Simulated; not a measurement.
Start from this file.

```
Si Ta
1.0
     5.01794    0.00000    0.00000
     1.26544    4.85576    0.00000
     0.00000    0.00000   26.34560
Si Ta
6 12
Direct
  0.69791 0.69791 0.28468
  0.49651 0.49651 0.35859
  0.29512 0.29512 0.43251
  0.09373 0.09373 0.50643
  0.89233 0.89233 0.58034
  0.69094 0.69094 0.65426
  0.83676 0.16289 0.29753
  0.35766 0.03153 0.34574
  0.96150 0.63537 0.37145
  0.83014 0.15627 0.41966
  0.43397 0.76010 0.44536
  0.95487 0.62874 0.49357
  0.55871 0.23258 0.51928
  0.42735 0.75348 0.56749
  0.03118 0.35732 0.59319
  0.55209 0.22595 0.64141
  0.15592 0.82979 0.66711
  0.02456 0.35069 0.71532
```

What would you see if this were drawn?

Answer. The material is Ta2Si. One cell contains 12 Ta, 6 Si, 18 atoms in all.

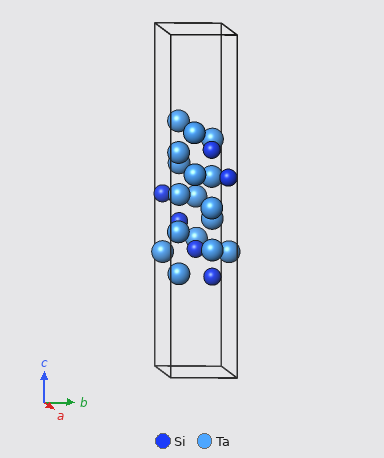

A spheres-only rendering, viewed slightly off an axis. The frame is the simulation cell; atoms at its boundary are shown with their periodic copies.

The structure comes from a structure based on an entry of the Materials Project, from which, or from its relaxed cell, a slab was cut. Earlier steps of the study, as a rule a relaxation of our own, may have changed the cell and positions, so they can lie some per cent off the listed ones. It was run through an electronic-structure code as a DFT input.

At this level of theory the run's own cell isn't at rest (forces up to 3.1 eV/Å), so its distances can differ from those at equilibrium, the more so the softer the solid.

Time and hardware: the PBEsol single point behind this (18 atoms in its input) took 1.9 min (wall time) on 4 threads of Arm Neoverse V1, with a peak memory of 2.3 GiB. Launch command: `dft run input.yaml --threads 4 --pin off --max-ram 9216MiB --backend cpu --events-out ev --progress --plain --runs-dir out`. The host was shared, and the program was a development build.
